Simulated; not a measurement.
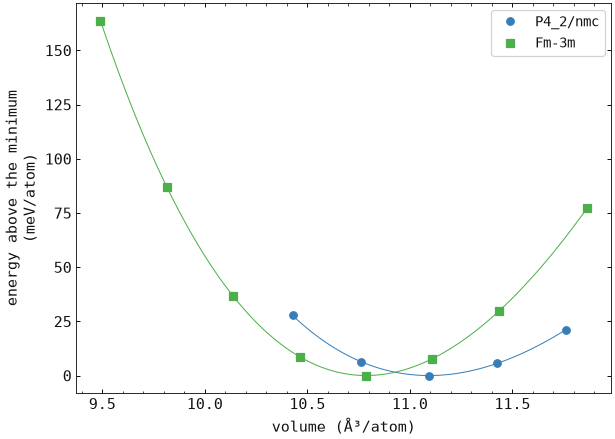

Calculation: third-order Birch-Murnaghan fit to density functional energies at scaled volumes of the given relaxed cell, shape and atoms relaxed at each volume (as far as symmetry leaves them free); energies count from the fitted minimum; plane waves with PAW datasets, Γ-centred k mesh. Level: r2SCAN, no spin polarisation.

wave cutoff 500 eV; occupations Gaussian; smearing width 0.02 eV.

Caption: Energy above the minimum against volume, with one curve for each structure, for HfO₂. Each energy curve has its own zero, so the curves don't rank the structures.

Settings that differ: P4_2/nmc: k mesh 6×6×6; Fm-3m: k mesh 8×8×8.

The fitted equilibrium volumes, smallest first, are Fm-3m 10.79, P4_2/nmc 11.09 Å³/atom. The fitted bulk moduli, smallest first, are P4_2/nmc 193, Fm-3m 271 GPa.

Timing: 13 of the runs behind this (inputs of 3 to 6 atoms) needed 1.2 to 66 s of wall time each (median 4.5 s), on one thread of various AMD EPYC, Arm Neoverse and Intel Xeon processors. The hosts were shared with other jobs. The program was a development build.
